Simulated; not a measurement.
# Geometry relaxation, with input and output: TaSi$_{2}$ (part 1 of 3)

System: TaSi$_{2}$ (slab, 18 atoms in the cell).
Method: DFT PBE, scalar-relativistic, plane waves, PAW, no spin polarisation.

The structure derives from an entry of the Crystallography Open Database. It belongs to a series of runs on one base structure; here: (0 0 1) slab, atoms relaxed. Figures and captions count atoms from 1; the log counts them from 0 in places.

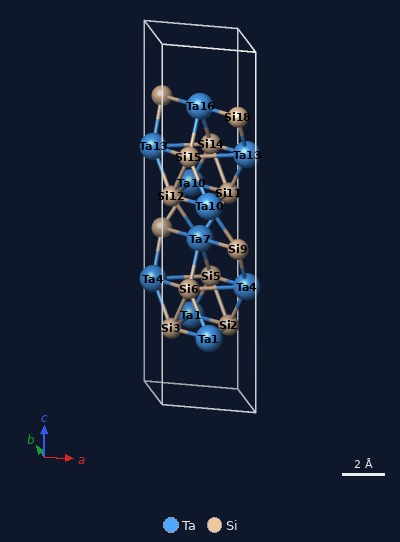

Figure 1. The starting structure (ball-and-stick view of the cell of the calculation, with the vacuum cut short, seen slightly off an axis; atoms are numbered from 1 in the order of the input). An atom can appear more than once, as a periodic image.

## Summary

| quantity | value |
| --- | --- |
| outcome | converged |
| electrons treated | 126 |
| free energy | −67226.0355 eV |
| work function, top face | 4.21 eV |
| work function, bottom face | 4.21 eV |
| Fermi energy | 5.513 eV |
| gap on the k-point mesh | none (metallic) |
| final volume | 519.91 Å³ |
| work function (upper face) | 4.21 eV |
| largest force (length of the vector) at the end | 0.003 eV/Å |
| hardware | 2 threads of Arm Neoverse V2, 24 GiB of memory available, shared host |
| wall time | 14 min (CPU time 28 min) |
| peak memory | 1.6 GiB |

## Notes

Warnings of the run: the exchange-correlation potential is rough where the density is thin. Spin–orbit coupling is left out, which matters for Ta.

## The input
```yaml
crystal:
  lattice:
    - [4.8056401757, 0.0, 0.0]
    - [-2.4028200878, 4.1618064736, 0.0]
    - [0.0, 0.0, 25.9952817107]
  atoms:
    - { symbol: Ta, position: [0.5, 0.0, 0.2885138958] }
    - { symbol: Si, position: [0.8410854454, 0.6821708907, 0.2885138958] }
    - { symbol: Si, position: [0.1589145546, 0.3178291093, 0.2885138958] }
    - { symbol: Ta, position: [0.0, 0.5, 0.3731083375] }
    - { symbol: Si, position: [0.6821708907, 0.8410854454, 0.3731083375] }
    - { symbol: Si, position: [0.3178291093, 0.1589145546, 0.3731083375] }
    - { symbol: Ta, position: [0.5, 0.5, 0.4577027792] }
    - { symbol: Si, position: [0.1589145546, 0.8410854454, 0.4577027792] }
    - { symbol: Si, position: [0.8410854454, 0.1589145546, 0.4577027792] }
    - { symbol: Ta, position: [0.5, 0.0, 0.5422972208] }
    - { symbol: Si, position: [0.8410854454, 0.6821708907, 0.5422972208] }
    - { symbol: Si, position: [0.1589145546, 0.3178291093, 0.5422972208] }
    - { symbol: Ta, position: [0.0, 0.5, 0.6268916625] }
    - { symbol: Si, position: [0.6821708907, 0.8410854454, 0.6268916625] }
    - { symbol: Si, position: [0.3178291093, 0.1589145546, 0.6268916625] }
    - { symbol: Ta, position: [0.5, 0.5, 0.7114861042] }
    - { symbol: Si, position: [0.1589145546, 0.8410854454, 0.7114861042] }
    - { symbol: Si, position: [0.8410854454, 0.1589145546, 0.7114861042] }
basis:
  ecutwfc: 420
kpoints:
  mp_grid: { grid: [9, 9, 1] }
hamiltonian:
  xc: pbe
scf:
  occupations: { method: gaussian, width: 0.1 }
output:
  forces: true
  eigenvalues: true
  write_density: true
  write_potential: true
  elf: true
  volumetric_format: npy
relax:
  adjacent_minimum: "off"
  f_tol: 0.02
  max_steps: 60
efield:
  axis: 3
  dipole_correction: true
  ramp_width: 0.04
```

Run as:
```bash
dft run input.yaml --threads 2 --pin off --max-ram 5120MiB --backend cpu --events-out ev --progress --plain --runs-dir out
```

## The program's output
```
Engine: dft, aarch64-unknown-linux-gnu
Pseudopotentials: kind: paw
Pseudopotential: Ta, paw, valence charge 13, recommended cutoff 420 eV (normal), Ta.paw
Pseudopotential: Si, paw, valence charge 4, recommended cutoff 420 eV (normal), Si.paw
Functional definition: PBE
  parameter kappa = 0.804
  parameter beta = 0.06672455060314922
  exchange = pbe_x(kappa = kappa, mu = beta*pi^2/3)
  correlation = pbe_c(beta = beta)
Crystal: 18 atoms, lattice volume = 519.909 Å³
Basis set: ecut = 420 eV, 10071 PW (Γ), exchange–correlation on 72×72×360 points (8 copies of the dense FFT grid, shifted against one another)
Bands: 81, of which v1, the nominal top of the filled ones, is band 63 counted from 1 (62 counted from 0)
Symmetry: 2 space group operations
k-points: 41 of 81
Non-local potential: Ta, projectors of the file, l = 0: 3, l = 1: 2, l = 2: 2, l = 3: 1
Non-local potential: Si, projectors of the file, l = 0: 2, l = 1: 2, l = 2: 2
PAW form: soft (Blöchl's): semilocal exchange-correlation on the pseudo side does not see the compensation charge
PAW one-centre angular grid: Ta, 590 points (default); XC on 64 Gauss nodes
PAW one-centre angular grid: Si, 110 points (default); XC on 64 Gauss nodes
Initial density: superposition of atomic densities (neutral atoms: chi_scale 0, normalization atom), corrected by the library's trained network
Initial wavefunctions: pseudopotential atomic-orbital guess
Functional: x = pbe(κ = 0.804, μ = 0.2195149727645171), c = pbe(β = 0.06672455060314922)
SCF iter   1: F=—  HF=-67225.751789 eV  |F-HF|=—  |Δ(HF+E_count)|=         —  Δρ=4.33e-3  dr2=7.77e-1  ethr=1.77e-3  p=0.000 e·Å  D=1.31e-11 V/Å  ΔV_dip=-0.00 eV  dr2_dipole=7.97e-5  V_vac-E_F(+/−)=4.17/4.17 eV  ⟨swp⟩=10.1  Hψ=18838  notcnv=0  defer=8
efield: sawtooth ramp at fractional position 0.9800 (placed from the atoms, in the widest stretch of the axis that holds none; the zero of the levels goes with the place), width 0.0400; the density the first Hamiltonian is built on has a dipole p = 0.000 e·Å; the dipole correction subtracts the counter field D = 1.31e-11 V/Å, which shifts the + side's vacuum level by -0.00 eV against the − side's; the planar-averaged density in the ramp window peaks in size at 5.4e-5 e/Å³
preconditioner: auto → LDOS  [metal: Δε(μ)=0.005 eV  Ē_g=6.597 eV  σ=0.100 eV  W_gap=0.03  n_scr=94 (ndim 8)  ℏωp=14.4 eV  f_vac=0.420  D(μ)=12.77/eV (n_scr^D=94)  β→1.0]
SCF iter   2: F=—  HF=-67225.724132 eV  |F-HF|=—  |Δ(HF+E_count)|=   2.77e-2  Δρ=1.64e-3  dr2=3.60e-2  ethr=6.16e-4  p=0.000 e·Å  D=2.78e-5 V/Å  ΔV_dip=-0.00 eV  dr2_dipole=1.04e-4  V_vac-E_F(+/−)=4.07/4.08 eV  ⟨swp⟩=2.0  Hψ=3948  notcnv=0  defer=103
SCF iter   3: F=—  HF=-67225.724165 eV  |F-HF|=—  |Δ(HF+E_count)|=   3.36e-5  Δρ=8.37e-4  dr2=8.96e-3  ethr=2.86e-5  p=0.000 e·Å  D=4.09e-6 V/Å  ΔV_dip=-0.00 eV  dr2_dipole=1.95e-6  V_vac-E_F(+/−)=4.06/4.06 eV  ⟨swp⟩=3.3  Hψ=5900  notcnv=0  defer=103
SCF iter   4: F=—  HF=-67225.722089 eV  |F-HF|=—  |Δ(HF+E_count)|=   2.08e-3  Δρ=2.02e-4  dr2=3.24e-4  ethr=7.11e-6  p=0.000 e·Å  D=3.13e-6 V/Å  ΔV_dip=-0.00 eV  dr2_dipole=3.74e-7  V_vac-E_F(+/−)=4.05/4.05 eV  ⟨swp⟩=2.2  Hψ=4641  notcnv=0  defer=103
SCF iter   5: F=—  HF=-67225.722106 eV  |F-HF|=—  |Δ(HF+E_count)|=   1.77e-5  Δρ=6.16e-5  dr2=4.29e-5  ethr=2.57e-7  p=0.000 e·Å  D=9.90e-7 V/Å  ΔV_dip=-0.00 eV  dr2_dipole=3.54e-8  V_vac-E_F(+/−)=4.05/4.05 eV  ⟨swp⟩=2.1  Hψ=4763  notcnv=0  defer=88
iter 6 did not close the SCF: its close was put off until two iterations running show no level that it waits for move by more than its bar (scf_convergence_deferred on its scf_iter line)
SCF iter   6: F=-67225.722107 eV  HF=-67225.722111 eV  |F-HF|=4.02e-6  |Δ(HF+E_count)|=   4.83e-6  Δρ=2.30e-5  dr2=6.66e-6  ethr=7.94e-9  p=0.000 e·Å  D=3.29e-7 V/Å  ΔV_dip=-0.00 eV  dr2_dipole=8.73e-13  V_vac-E_F(+/−)=4.05/4.05 eV  ⟨swp⟩=28.2  Hψ=43713  notcnv=0
SCF iter   7: F=-67225.722111 eV  HF=-67225.722111 eV  |F-HF|=4.15e-7  |Δ(HF+E_count)|=   2.27e-7  Δρ=8.27e-6  dr2=8.72e-7  ethr=5.28e-9  p=0.000 e·Å  D=4.80e-8 V/Å  ΔV_dip=-0.00 eV  dr2_dipole=5.66e-10  V_vac-E_F(+/−)=4.05/4.05 eV  ⟨swp⟩=13.1  Hψ=31984  notcnv=0
SCF 1 converged in 7 iterations: F = -67225.722111 eV  dr2 = 8.72e-7
  greatest PAW one-centre occupation: 1.000 electrons in one spin orbital (limit 2), on the Ta atom at site 9 (counted from 0), in its partial waves of l = 0
relax step   1: F+E_penalty+E_count = -67225.72211054 eV  Δ(F+E_penalty+E_count) = +0.000e0 eV  max|allowed force component| = 1.276e0 eV/Å  Δτ_max = 0.0000 Å  (7 SCF iters, dr2 threshold 1.00e-5 eV, accepted)
Initial density: handed on by an earlier stage of this run
Initial wavefunctions: those handed on with the density
iter 1 solved again at ethr=5.95e-4 eV; its pass at ethr=3.10e-3 eV (dr2=7.50e-1 eV) is discarded
SCF iter   1: F=—  HF=-67225.940761 eV  |F-HF|=—  |Δ(HF+E_count)|=         —  Δρ=8.62e-3  dr2=8.18e-1  ethr=5.95e-4  p=0.000 e·Å  D=4.80e-8 V/Å  ΔV_dip=-0.00 eV  dr2_dipole=1.17e-9  V_vac-E_F(+/−)=4.19/4.19 eV  ⟨swp⟩=2.3  Hψ=12833  notcnv=0  defer=410
efield: sawtooth ramp at fractional position 0.9800 (handed on by an earlier solve), width 0.0400; the density the first Hamiltonian is built on has a dipole p = 0.000 e·Å; the dipole correction subtracts the counter field D = 4.80e-8 V/Å, which shifts the + side's vacuum level by -0.00 eV against the − side's; the planar-averaged density in the ramp window peaks in size at 1.3e-6 e/Å³
eigensolver tolerance schedule calibrated: the retry pair's looser diagonalisation under-reported the residual by θ = 0.08 (0.12/decade); ethr = c·dr2/N_el runs at the constant in force after the calibration composes with the one it found (an armed cap, an earlier calibration), c = 7.4e-2
preconditioner: auto → LDOS  [metal: Δε(μ)=0.031 eV  Ē_g=6.659 eV  σ=0.100 eV  W_gap=0.17  n_scr=94 (ndim 8)  ℏωp=14.4 eV  f_vac=0.425  D(μ)=11.90/eV (n_scr^D=82)  β→1.0]
SCF iter   2: F=—  HF=-67225.875666 eV  |F-HF|=—  |Δ(HF+E_count)|=   6.51e-2  Δρ=4.14e-3  dr2=2.19e-1  ethr=4.83e-4  p=-0.000 e·Å  D=-6.07e-7 V/Å  ΔV_dip=0.00 eV  dr2_dipole=2.62e-10  V_vac-E_F(+/−)=4.23/4.23 eV  ⟨swp⟩=3.0  Hψ=5601  notcnv=0  defer=410
SCF iter   3: F=—  HF=-67225.829592 eV  |F-HF|=—  |Δ(HF+E_count)|=   4.61e-2  Δρ=1.38e-3  dr2=2.38e-2  ethr=1.29e-4  p=0.000 e·Å  D=7.42e-8 V/Å  ΔV_dip=-0.00 eV  dr2_dipole=4.40e-10  V_vac-E_F(+/−)=4.29/4.29 eV  ⟨swp⟩=2.4  Hψ=5627  notcnv=0  defer=410
SCF iter   4: F=—  HF=-67225.826532 eV  |F-HF|=—  |Δ(HF+E_count)|=   3.06e-3  Δρ=4.83e-4  dr2=3.23e-3  ethr=1.41e-5  p=0.000 e·Å  D=1.07e-7 V/Å  ΔV_dip=-0.00 eV  dr2_dipole=1.03e-10  V_vac-E_F(+/−)=4.31/4.31 eV  ⟨swp⟩=2.9  Hψ=6523  notcnv=0  defer=416
SCF iter   5: F=—  HF=-67225.826579 eV  |F-HF|=—  |Δ(HF+E_count)|=   4.73e-5  Δρ=1.85e-4  dr2=4.16e-4  ethr=1.91e-6  p=-0.000 e·Å  D=-2.06e-8 V/Å  ΔV_dip=0.00 eV  dr2_dipole=1.67e-10  V_vac-E_F(+/−)=4.33/4.33 eV  ⟨swp⟩=2.3  Hψ=5197  notcnv=0  defer=416
SCF iter   6: F=-67225.826506 eV  HF=-67225.826535 eV  |F-HF|=2.97e-5  |Δ(HF+E_count)|=   4.33e-5  Δρ=6.79e-5  dr2=5.29e-5  ethr=5.90e-8  p=0.000 e·Å  D=2.38e-10 V/Å  ΔV_dip=-0.00 eV  dr2_dipole=3.15e-11  V_vac-E_F(+/−)=4.34/4.34 eV  ⟨swp⟩=28.8  Hψ=45581  notcnv=0
SCF 2 converged in 6 iterations: F = -67225.826506 eV  dr2 = 5.29e-5
  greatest PAW one-centre occupation: 0.999 electrons in one spin orbital (limit 2), on the Ta atom at site 9 (counted from 0), in its partial waves of l = 0
relax step   2: F+E_penalty+E_count = -67225.82650574 eV  Δ(F+E_penalty+E_count) = -1.044e-1 eV  max|allowed force component| = 1.656e0 eV/Å  Δτ_max = 0.1994 Å  (6 SCF iters, dr2 threshold 1.00e-4 eV, accepted)
SCF iter   1: F=—  HF=-67226.038691 eV  |F-HF|=—  |Δ(HF+E_count)|=         —  Δρ=4.39e-3  dr2=2.61e-1  ethr=1.49e-3  p=0.000 e·Å  D=2.53e-10 V/Å  ΔV_dip=-0.00 eV  dr2_dipole=2.55e-9  V_vac-E_F(+/−)=4.28/4.28 eV  ⟨swp⟩=4.8  Hψ=6703  notcnv=0  defer=426
efield: sawtooth ramp at fractional position 0.9800 (handed on by an earlier solve), width 0.0400; the density the first Hamiltonian is built on has a dipole p = 0.000 e·Å; the dipole correction subtracts the counter field D = 2.53e-10 V/Å, which shifts the + side's vacuum level by -0.00 eV against the − side's; the planar-averaged density in the ramp window peaks in size at 4.3e-6 e/Å³
preconditioner: auto → LDOS  [metal: Δε(μ)=0.002 eV  Ē_g=6.598 eV  σ=0.100 eV  W_gap=0.01  n_scr=94 (ndim 8)  ℏωp=14.4 eV  f_vac=0.416  D(μ)=13.35/eV (n_scr^D=94)  β→1.0]
SCF iter   2: F=—  HF=-67226.018409 eV  |F-HF|=—  |Δ(HF+E_count)|=   2.03e-2  Δρ=2.11e-3  dr2=8.23e-2  ethr=2.07e-4  p=-0.000 e·Å  D=-6.00e-7 V/Å  ΔV_dip=0.00 eV  dr2_dipole=4.45e-9  V_vac-E_F(+/−)=4.29/4.29 eV  ⟨swp⟩=2.1  Hψ=6450  notcnv=0  defer=427
SCF iter   3: F=—  HF=-67226.006551 eV  |F-HF|=—  |Δ(HF+E_count)|=   1.19e-2  Δρ=8.16e-4  dr2=1.51e-2  ethr=6.53e-5  p=-0.000 e·Å  D=-5.03e-7 V/Å  ΔV_dip=0.00 eV  dr2_dipole=4.57e-11  V_vac-E_F(+/−)=4.25/4.25 eV  ⟨swp⟩=2.0  Hψ=5250  notcnv=0  defer=427
SCF iter   4: F=—  HF=-67226.004859 eV  |F-HF|=—  |Δ(HF+E_count)|=   1.69e-3  Δρ=3.08e-4  dr2=2.08e-3  ethr=1.19e-5  p=-0.000 e·Å  D=-2.35e-7 V/Å  ΔV_dip=0.00 eV  dr2_dipole=1.26e-10  V_vac-E_F(+/−)=4.25/4.25 eV  ⟨swp⟩=2.9  Hψ=6270  notcnv=0  defer=427
SCF iter   5: F=—  HF=-67226.004647 eV  |F-HF|=—  |Δ(HF+E_count)|=   2.12e-4  Δρ=1.09e-4  dr2=1.57e-4  ethr=1.65e-6  p=-0.000 e·Å  D=-1.91e-7 V/Å  ΔV_dip=0.00 eV  dr2_dipole=1.45e-11  V_vac-E_F(+/−)=4.24/4.24 eV  ⟨swp⟩=2.2  Hψ=4412  notcnv=0  defer=426
SCF iter   6: F=-67226.004639 eV  HF=-67226.004647 eV  |F-HF|=7.77e-6  |Δ(HF+E_count)|=   5.17e-7  Δρ=4.77e-5  dr2=2.03e-5  ethr=7.94e-8  p=-0.000 e·Å  D=-1.05e-7 V/Å  ΔV_dip=0.00 eV  dr2_dipole=2.20e-12  V_vac-E_F(+/−)=4.24/4.24 eV  ⟨swp⟩=26.2  Hψ=42464  notcnv=0
SCF 3 converged in 6 iterations: F = -67226.004639 eV  dr2 = 2.03e-5
relax step   3: F+E_penalty+E_count = -67226.00463929 eV  Δ(F+E_penalty+E_count) = -1.781e-1 eV  max|allowed force component| = 2.075e-1 eV/Å  Δτ_max = 0.1092 Å  (6 SCF iters, dr2 threshold 1.00e-4 eV, accepted)
SCF iter   1: F=—  HF=-67226.036318 eV  |F-HF|=—  |Δ(HF+E_count)|=         —  Δρ=2.32e-3  dr2=5.77e-2  ethr=8.62e-4  p=-0.000 e·Å  D=-1.05e-7 V/Å  ΔV_dip=0.00 eV  dr2_dipole=3.79e-11  V_vac-E_F(+/−)=4.24/4.24 eV  ⟨swp⟩=3.0  Hψ=5859  notcnv=0  defer=430
efield: sawtooth ramp at fractional position 0.9800 (handed on by an earlier solve), width 0.0400; the density the first Hamiltonian is built on has a dipole p = -0.000 e·Å; the dipole correction subtracts the counter field D = -1.05e-7 V/Å, which shifts the + side's vacuum level by +0.00 eV against the − side's; the planar-averaged density in the ramp window peaks in size at 4.5e-6 e/Å³
preconditioner: auto → LDOS  [metal: Δε(μ)=0.016 eV  Ē_g=6.601 eV  σ=0.100 eV  W_gap=0.09  n_scr=94 (ndim 8)  ℏωp=14.4 eV  f_vac=0.418  D(μ)=13.00/eV (n_scr^D=94)  β→1.0]
SCF iter   2: F=—  HF=-67226.028720 eV  |F-HF|=—  |Δ(HF+E_count)|=   7.60e-3  Δρ=1.70e-3  dr2=2.63e-2  ethr=4.58e-5  p=-0.000 e·Å  D=-4.93e-8 V/Å  ΔV_dip=0.00 eV  dr2_dipole=6.85e-11  V_vac-E_F(+/−)=4.23/4.23 eV  ⟨swp⟩=3.4  Hψ=7344  notcnv=0  defer=430
SCF iter   3: F=—  HF=-67226.022181 eV  |F-HF|=—  |Δ(HF+E_count)|=   6.54e-3  Δρ=2.93e-4  dr2=8.09e-4  ethr=2.09e-5  p=-0.000 e·Å  D=-4.38e-8 V/Å  ΔV_dip=0.00 eV  dr2_dipole=5.44e-11  V_vac-E_F(+/−)=4.23/4.23 eV  ⟨swp⟩=2.0  Hψ=4417  notcnv=0  defer=430
SCF iter   4: F=—  HF=-67226.021949 eV  |F-HF|=—  |Δ(HF+E_count)|=   2.32e-4  Δρ=1.14e-4  dr2=1.68e-4  ethr=6.42e-7  p=-0.000 e·Å  D=-2.68e-8 V/Å  ΔV_dip=0.00 eV  dr2_dipole=6.96e-12  V_vac-E_F(+/−)=4.22/4.22 eV  ⟨swp⟩=3.0  Hψ=6394  notcnv=0  defer=430
SCF iter   5: F=—  HF=-67226.021929 eV  |F-HF|=—  |Δ(HF+E_count)|=   2.03e-5  Δρ=5.11e-5  dr2=2.43e-5  ethr=1.33e-7  p=0.000 e·Å  D=9.16e-10 V/Å  ΔV_dip=-0.00 eV  dr2_dipole=9.04e-16  V_vac-E_F(+/−)=4.22/4.22 eV  ⟨swp⟩=2.3  Hψ=4843  notcnv=0  defer=430
SCF iter   6: F=—  HF=-67226.021931 eV  |F-HF|=—  |Δ(HF+E_count)|=   1.76e-6  Δρ=1.77e-5  dr2=3.22e-6  ethr=1.93e-8  p=-0.000 e·Å  D=-1.95e-8 V/Å  ΔV_dip=0.00 eV  dr2_dipole=7.27e-13  V_vac-E_F(+/−)=4.22/4.22 eV  ⟨swp⟩=2.1  Hψ=4419  notcnv=0  defer=430
iter 7 did not close the SCF: its close was put off until two iterations running show no level that it waits for move by more than its bar (scf_convergence_deferred on its scf_iter line)
SCF iter   7: F=-67226.021931 eV  HF=-67226.021931 eV  |F-HF|=1.71e-8  |Δ(HF+E_count)|=   5.83e-7  Δρ=4.40e-6  dr2=1.93e-7  ethr=2.14e-9  p=-0.000 e·Å  D=-3.90e-9 V/Å  ΔV_dip=0.00 eV  dr2_dipole=2.52e-13  V_vac-E_F(+/−)=4.22/4.22 eV  ⟨swp⟩=25.8  Hψ=37039  notcnv=0
SCF iter   8: F=-67226.021931 eV  HF=-67226.021931 eV  |F-HF|=5.15e-9  |Δ(HF+E_count)|=   1.18e-7  Δρ=1.48e-6  dr2=2.22e-8  ethr=1.53e-10  p=0.000 e·Å  D=3.25e-9 V/Å  ΔV_dip=-0.00 eV  dr2_dipole=5.30e-14  V_vac-E_F(+/−)=4.22/4.22 eV  ⟨swp⟩=10.4  Hψ=26717  notcnv=0
SCF 4 converged in 8 iterations: F = -67226.021931 eV  dr2 = 2.22e-8
  greatest PAW one-centre occupation: 0.999 electrons in one spin orbital (limit 2), on the Ta atom at site 6 (counted from 0), in its partial waves of l = 0
```
